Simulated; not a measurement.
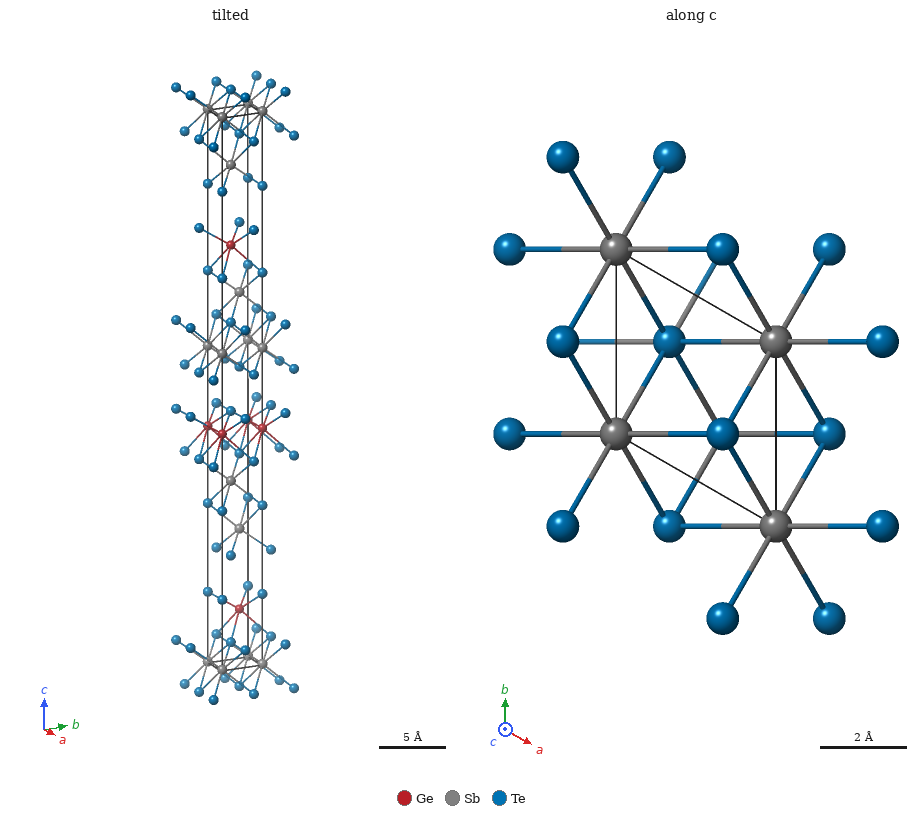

Ball-and-stick representation of a periodic structure, projected slightly off an axis and along the c axis. Thin lines show the conventional unit cell, with boundary atoms drawn in all their periodic places. Some neighbours outside the box are added. Cell: a = 4.298 Å, b = 4.298 Å, c = 42.391 Å, α = 90.00°, β = 90.00°, γ = 120.00°.

What is this?

- The formula is GeSb₂Te₄.
- Space group R3m (No. 160), lattice rhombohedral (trigonal R).
- Counting shared atoms by their share gives 3 Ge, 6 Sb, 12 Te, or 21 atoms.
- With all contacts inside bonding distance counted, the coordination numbers are Ge 6, Sb 6 and Te 3 to 6 (mean 4.5).

The initial geometry was a structure listed in the Materials Project. Earlier steps of the study, as a rule a relaxation of our own, may have changed the cell and positions, so they can lie some per cent off the listed ones. It was set up as input for a calculation with the program.

The run behind this (7 atoms in its input, 3 SCF iterations) was stopped at its time limit after 22 min of wall time on 4 threads of virtual AMD Turin (Zen 5), with a peak memory of 4.1 GiB. The host was shared with other jobs. The program was a development build.
